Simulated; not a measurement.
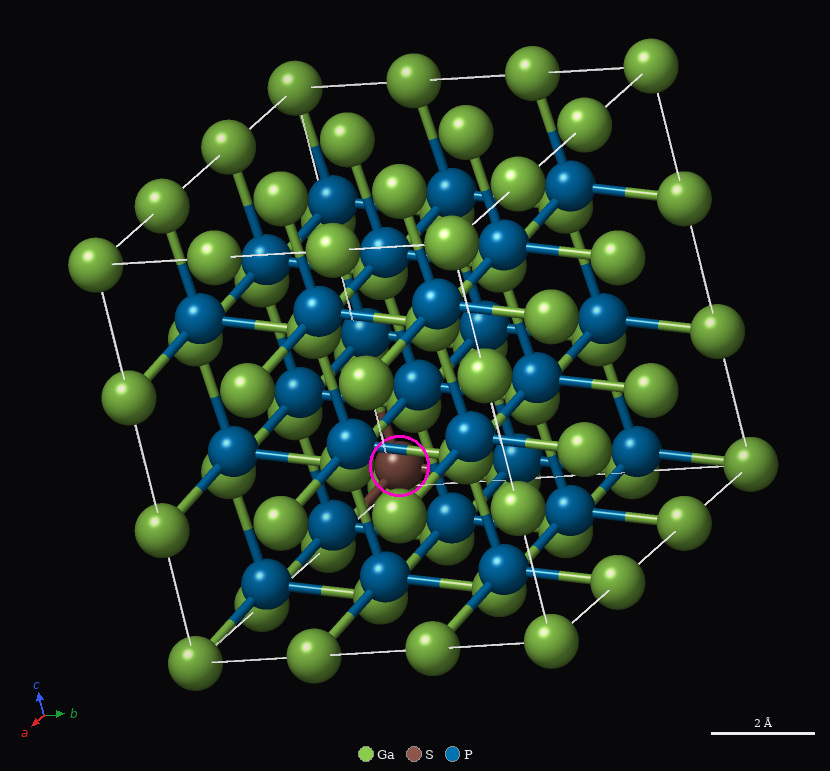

Ball-and-stick representation of a periodic structure, projected slightly off an axis. The edges of the simulation cell are marked.

Counted as bonded: Ga–P up to 2.97 Å, Ga–S up to 2.95 Å (cut-off distances).

The composition is Ga27P26S.

> How many neighbours does P have, and of what kind?

Each P has four Ga in a tetrahedral arrangement at about 2.4 Å.

> What sits at the ringed site, and what is around it?

It is the only sulfur atom in the cell, bonded to four Ga in a tetrahedral arrangement at about 2.4 Å.

> What kind of network do the bonds form?

The bonds build a three-dimensional framework.

The cell started as a structure as deposited in the Crystallography Open Database, repeated into a supercell with a point defect put in. Earlier steps of the study, as a rule a relaxation of our own, may have changed the cell and positions, so they can lie some per cent off the listed ones. It went into a calculation with the program.

A run of the calculation behind this (54 atoms in its input) needed 45 s (wall time) on 4 threads of Arm Neoverse V1, with a peak memory of 4.7 GiB. The host was shared, so the time is rough. The program was a development build.
